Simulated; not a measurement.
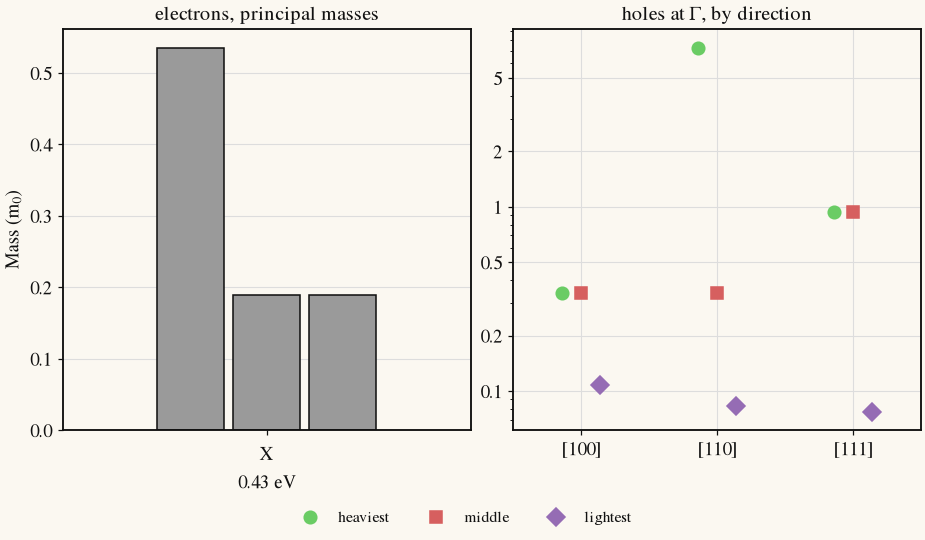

Effective masses at the band extrema of antifluorite-type Mg₂Ge, space group Fm-3m, 3 atoms in the primitive cell, in a cell relaxed beforehand (cubic a = 6.367 Å), in units of the free-electron mass, from finite differences of the levels. Left, the three principal masses of each conduction valley, with its energy above the valence top; right, the masses of the bands that meet at the valence top.

Computed with an electronic-structure code: r2SCAN, built-in PAW set, no spin polarisation, no spin-orbit coupling, 6×6×6 k mesh, 500 eV cutoff, fixed occupations.

### What are the masses of the lowest valley?

It lies at X, 0.43 eV above the valence top, with one mass of 0.534 and two of 0.189. Its 3 equivalent valleys give a density-of-states mass N^(2/3) (m1 m2 m3)^(1/3) = 0.557, and averaged over them a conductivity mass 3/(1/m1 + 1/m2 + 1/m3) = 0.241.

### How do the hole masses depend on direction?

Along [100] 0.342, 0.342 and 0.108; along [110] 7.32, 0.342 and 0.083; along [111] 0.938, 0.938 and 0.077.

Spin-orbit coupling is left out, which matters for Ge. The PAW data sets were made with another functional. LDA, GGA and most meta-GGA functionals understate gaps. Without spin-orbit coupling the bands that meet at the top aren't the heavy and light holes of experiment. An understated gap makes light masses too light.

Run time: a run of the calculation behind this (3 atoms in its input, 2 SCF iterations) took 5 s on one thread of Intel Xeon 6975P-C (Granite Rapids), with a peak memory of 0.48 GiB. The command was `dft run input.yaml --threads 1 --pin off --max-ram 3072MiB --backend cpu --events-out ev --progress --plain --runs-dir out`. The host was shared with other jobs. The program was a development build.
